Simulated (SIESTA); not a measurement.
# A series of single points on RuN

System: RuN (F-43m, 2 atoms in the cell).
Method: Kohn-Sham DFT of a periodic cell, LDA, PseudoDojo 0.4 standard, converted to PSML, no spin polarisation (SIESTA 5.4.2).

The 7 runs differ only in the geometry, by an even scaling of the cell at fixed fractional positions. The structure derives from a Materials Project entry.

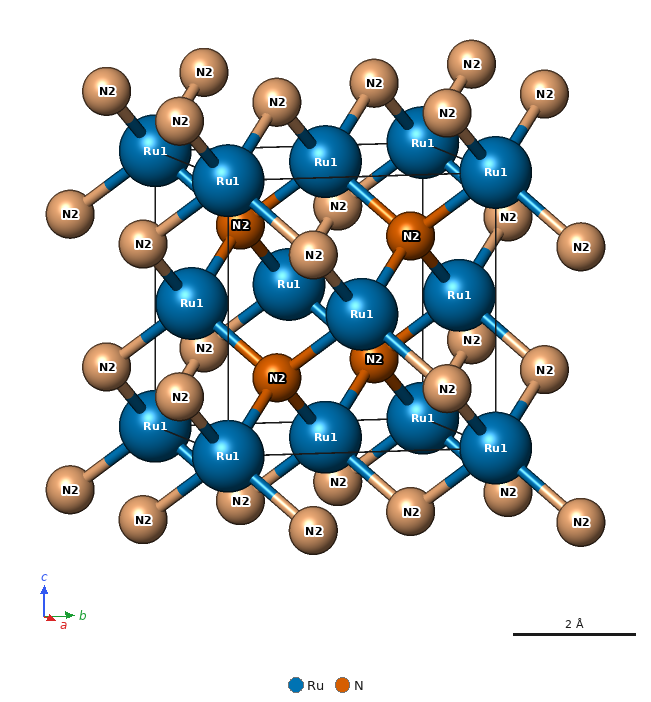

Figure 1. The structure of run 4 (ball-and-stick view of the cell 4 times as large as that of the calculation, set on its symmetry axes, seen slightly off an axis; neighbours outside the cell are drawn fainter; atoms are numbered from 1 in the order of the input). An atom can appear more than once, as a periodic image.

**Input of run 4**
```
SystemName                      RuN
SystemLabel                     RuN
NumberOfSpecies                 2
NumberOfAtoms                   2
%block ChemicalSpeciesLabel
  1  44 Ru
  2   7 N
%endblock ChemicalSpeciesLabel

LatticeConstant                 1.0 Ang
%block LatticeVectors
     0.0000000000     2.2821370000     2.2821370000
     2.2821370000     0.0000000000     2.2821370000
     2.2821370000     2.2821370000     0.0000000000
%endblock LatticeVectors
AtomicCoordinatesFormat         Fractional
%block AtomicCoordinatesAndAtomicSpecies
     0.0000000000     0.0000000000     0.0000000000  1  Ru
     0.2500000000     0.2500000000     0.2500000000  2  N
%endblock AtomicCoordinatesAndAtomicSpecies

%block kgrid.MonkhorstPack
   10   0   0  0.0
    0  10   0  0.0
    0   0  10  0.0
%endblock kgrid.MonkhorstPack
XC.Functional                   LDA
XC.Authors                      PW92
PAO.BasisSize                   DZP
PAO.EnergyShift                 0.003 Ry
Mesh.Cutoff                     800 Ry
OccupationFunction              FD
ElectronicTemperature           0.05 eV
MaxSCFIterations                120
SCF.MustConverge                false
SCF.Mixer.Method                Pulay
SCF.Mixer.Weight                0.25
SCF.Mixer.History               8
SCF.DM.Tolerance                5.0e-05
SCF.H.Tolerance                 1.0e-03 eV
WriteForces                     true
Charge.Mulliken                 end
%block PAO.Basis
  Ru 5
  n=4 0 2
    3.003 0.000
  n=5 0 2
    8.463 0.000
  n=4 1 2
    3.442 0.000
  n=5 1 1
    8.463
  n=4 2 2
    5.937 0.000
%endblock PAO.Basis
```

Command:
```bash
siesta RuN.fdf > RuN.out 2>&1
```

Run 3 differs from it as follows:
```diff
-     0.0000000000     2.2821370000     2.2821370000
-     2.2821370000     0.0000000000     2.2821370000
-     2.2821370000     2.2821370000     0.0000000000
+     0.0000000000     2.2668201828     2.2668201828
+     2.2668201828     0.0000000000     2.2668201828
+     2.2668201828     2.2668201828     0.0000000000
```

**Results, with one run withheld**

| run | volume per atom (Å³) | free energy per atom, from the lowest run given (meV) | pressure (GPa) |
| --- | --- | --- | --- |
| 1 | 11.173 | 3.02 | 5.47 |
| 2 | 11.410 | 0.00 | −1.25 |
| 3 | 11.648 | ? | ? |
| 4 | 11.886 | 20.92 | −12.43 |
| 5 | 12.123 | 42.91 | −17.10 |
| 6 | 12.361 | 71.36 | −21.16 |
| 7 | 12.599 | 105.53 | −24.81 |

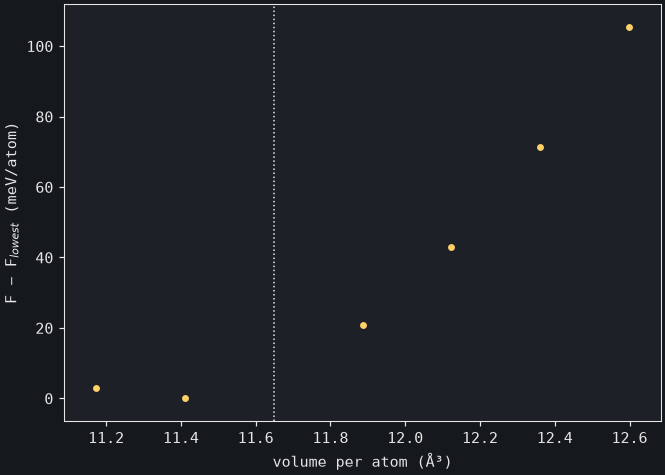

Figure 2. Free energy per atom of the runs given; the dotted line marks run 3.

Estimate the energy of run 3 from the others.

A cubic polynomial in V^(−2/3) (the Birch–Murnaghan form), fitted to the 6 runs given, misses them by at most 0.05 meV per atom. With x = V^(−2/3) − 0.19177 Å⁻², it reads F = 22.69 − 7497.7 x + 6.0455e+05 x² + 1.5306e+06 x³ (meV per atom). At run 3 it gives 6.31 meV per atom, and the run itself gives 6.29. The slope of the fit gives a pressure −dF/dV of −7.19 GPa there, and the run prints −7.13 GPa. The two needn't agree exactly: the fit is approximate, and the printed stress carries an error of its own. The fit has its minimum at 11.365 Å³ per atom, where V d²F/dV² gives 310 GPa: the bulk modulus at this level, since symmetry fixes the shape and the positions.

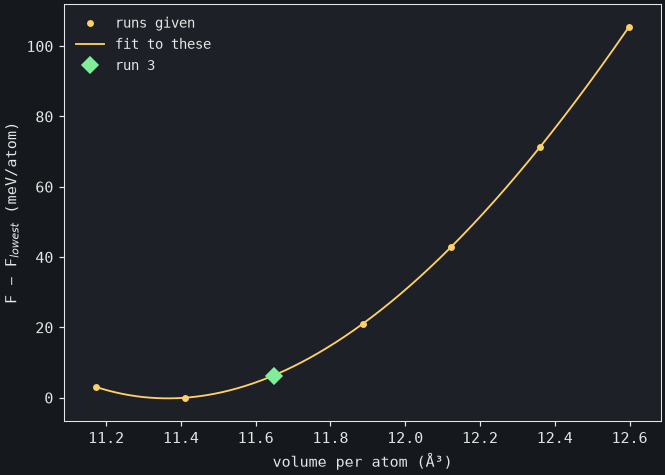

Figure 3. The fit and the withheld run.

**Some lines of the output (run 3)**
```
[...]
outcell: Cell volume (Ang**3)        :     23.2960
stepf: Fermi-Dirac step function
siesta: Etot    =     -3024.289709
siesta: FreeEng =     -3024.312398
        iscf     Eharris(eV)        E_KS(eV)     FreeEng(eV)     dDmax    Ef(eV) dHmax(eV)
siesta: E_KS(eV) =            -3032.9772
siesta: E_KS - E_eggbox =     -3032.9772
siesta: Etot    =     -3032.977174
siesta: FreeEng =     -3032.989676
siesta:         Fermi =      -4.666242
siesta: Cell volume =         23.295992 Ang**3
    Orbital volume contribution        =           1.751954 eV
```

Notes: Points of doubt noted for this run: mulliken charges of long orbitals. The cell holds an odd number of electrons but the run has no spin polarisation. With a small basis of atomic orbitals these values can differ much from converged plane-wave results.

Timing: 7 timed runs behind this (LDA single point; inputs of 2 atoms) needed 36 to 42 s of wall time each (median 38 s), on one thread of Intel Xeon 6975P-C (Granite Rapids). Launch command of the longest: `siesta < RuN.fdf > RuN.out 2>&1`. The hosts were shared, so the times are rough.
